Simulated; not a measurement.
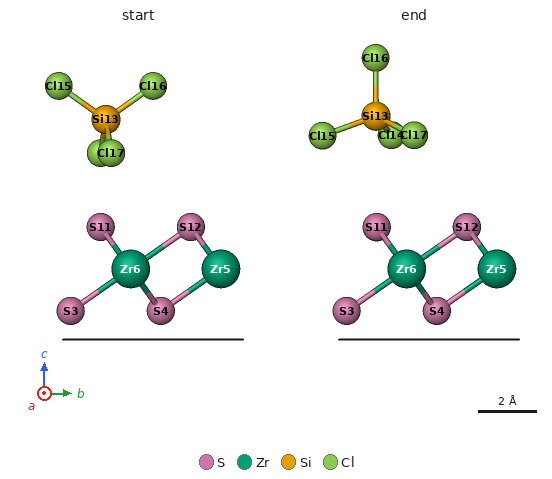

The structure of a slab of composition Zr$_{4}$SiS$_{8}$Cl$_{4}$ (cut from the P-3m1 phase) before (left) and after (right) a constrained relaxation, at one scale.

A ball-and-stick model of the cell of the calculation, outlined in the plane, without the vacuum (origin shifted), seen along the a axis.

Case: 1 SiCl4 a cell, flat, over a top S site. The slab is the (0 0 1) face of ZrS2 with SiCl4 on it. 4 atoms are held fixed.

All numbers below come from an electronic-structure code, DFT PBE+D3(BJ), scalar-relativistic, plane waves, PAW. Settings: plane-wave cutoff 420 eV; k-point mesh 3 × 3 × 1; occupations gaussian; smearing width 0.05 eV; no spin polarisation; dipole correction; atoms relaxed in a fixed cell; force threshold 0.04 eV/Å; at most 100 steps.

Question: Summarise the run.

Answer: The atom that moves furthest is a Cl atom (2.56 Å at 67° to the normal (+c side)). Largest moves by element: Cl 2.56 Å, Si 1.65 Å, S 0.01 Å. Zr stays in place. The cell stays as it was. Some distances before and after: Cl–S 2.628 → 4.115 Å, Cl–S 2.580 → 3.741 Å, S–Zr 2.559 → 2.552 Å, Cl–Si 2.030 → 2.037 Å. After 29 geometry steps the energy has fallen by 1.124 eV per cell of the calculation. The largest force component goes from 1.9 to 0.021 eV/Å. The forces were under the threshold at step 7, but the run went on from there.

Limits of the set-up: the periodic images lie only 7.3 Å apart, so the values are limited by the cell's size.

Cost: the PBE+D3(BJ) relaxation behind this (17 atoms in its input) took 18 min of wall time on 2 threads of Arm Neoverse V1, with a peak memory of 1.5 GiB. Launch command: `dft run input.yaml --threads 2 --pin off --max-ram 5120MiB --backend cpu --events-out ev --progress --plain --runs-dir out`. The host was shared with other jobs. The program was a development build.
